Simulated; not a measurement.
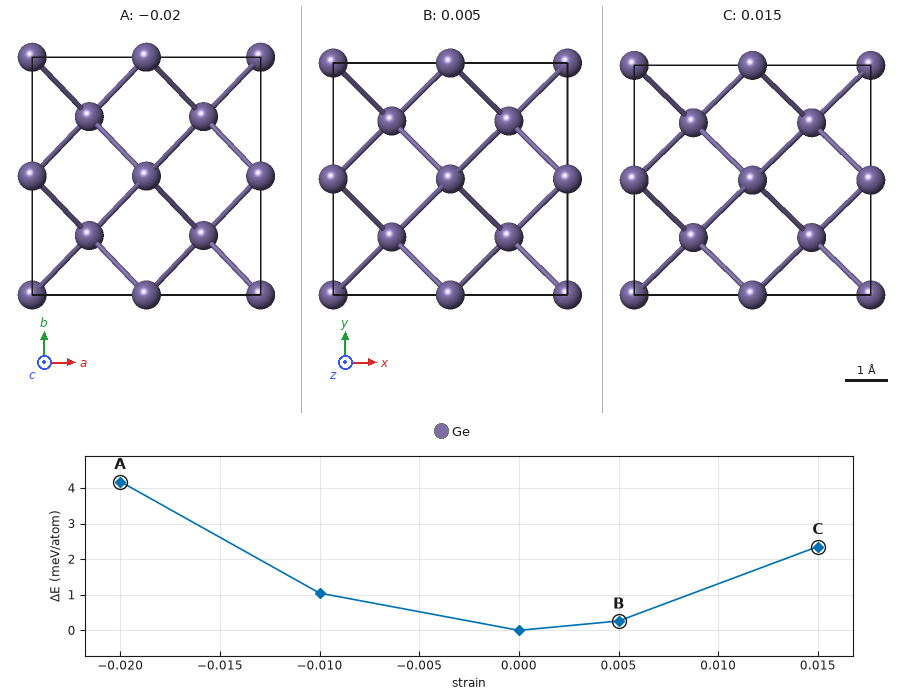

A scan of solid Ge (Fd-3m): the cell is strained along x and oppositely along y, with the atoms kept at their fractional coordinates. x, y and z are the Cartesian axes of the input. The lettered frames are marked on the plot. The picture is a ball-and-stick view of the conventional cell (4 times the calculation's cell), seen along the c axis. Lengths and directions refer to the drawn axes.

Level of theory: DFT PBE, scalar-relativistic, plane waves, PAW. Set-up: plane-wave cutoff 420 eV; k-point mesh 14 × 14 × 14; occupations gaussian; smearing width 0.15 eV; no spin polarisation. Energies (free energies at the smearing named) are counted from the cell as listed in its source, which wasn't relaxed.

**What does the scan show?**

The lowest computed point lies at the strain 0.00 (0.00 meV/atom). The unrelaxed reference is under a pressure of 3.7 GPa. The distortion takes the space group from Fd-3m to Fddd. At the strain −0.02 the cell of the drawing goes a 5.658 → 5.544 Å, b 5.658 → 5.771 Å.

The computed points:

```
strain  ΔE (meV/atom)
−0.020           4.18
−0.010           1.05
 0.000           0.00
 0.005           0.26
 0.015           2.35
```

Cost: 5 of the runs behind this (PBE single point; inputs of 2 atoms) needed 3.8 to 30 s of wall time each (median 29 s), on one thread of AMD EPYC 7R43 (Zen 3), where recorded. Some hosts were shared with other jobs. The program was a development build.
